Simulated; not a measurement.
System: wurtzite ZnO, space group P6_3mc, 4 atoms in the cell. The cell is scaled at fixed shape and fractional positions. At 11.90 Å³/atom, a = 3.249 Å, c = 5.206 Å (hexagonal axes). Computed with an electronic-structure code: LDA, all-electron LAPW, no spin polarisation, no spin-orbit coupling, 9×9×5 k mesh, Fermi-Dirac smearing of 0.05 eV.

At −7.1 GPa the lowest conduction level lies 0.75 eV (Γ) above the valence top at Γ.

Question: How does this level move from −13.6 GPa to 2.2 GPa?

Answer: Γ rises by 0.20 eV. A straight line through the points has a slope of +12 at Γ (meV per GPa).

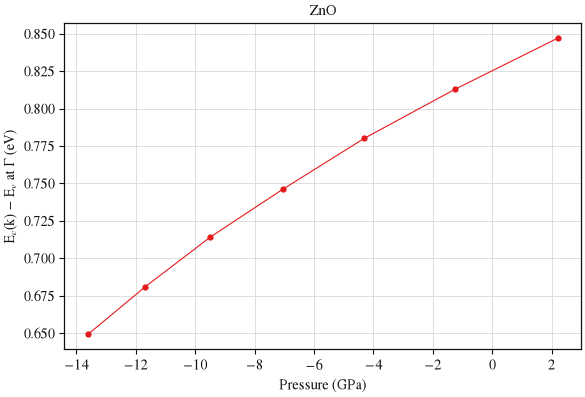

Lowest conduction level at Γ, counted from the valence-band top at Γ.

| pressure | Γ (eV) | volume (Å³/atom) |
| --- | --- | --- |
| −13.6 GPa | 0.65 | 12.61 |
| −11.7 GPa | 0.68 | 12.38 |
| −9.5 GPa | 0.71 | 12.14 |
| −7.1 GPa | 0.75 | 11.90 |
| −4.3 GPa | 0.78 | 11.66 |
| −1.2 GPa | 0.81 | 11.42 |
| 2.2 GPa | 0.85 | 11.19 |

LDA, GGA and most meta-GGA functionals understate gaps.

Wall times with 4 atoms in the input: LDA single point (6 runs), 11 to 15 s each on 2 threads of Intel Xeon 6975P-C (Granite Rapids); LDA band structure, 29 s on 2 threads of Arm Neoverse V2. Each time covers all that its run computed. The hosts were shared, and the program was a development build.
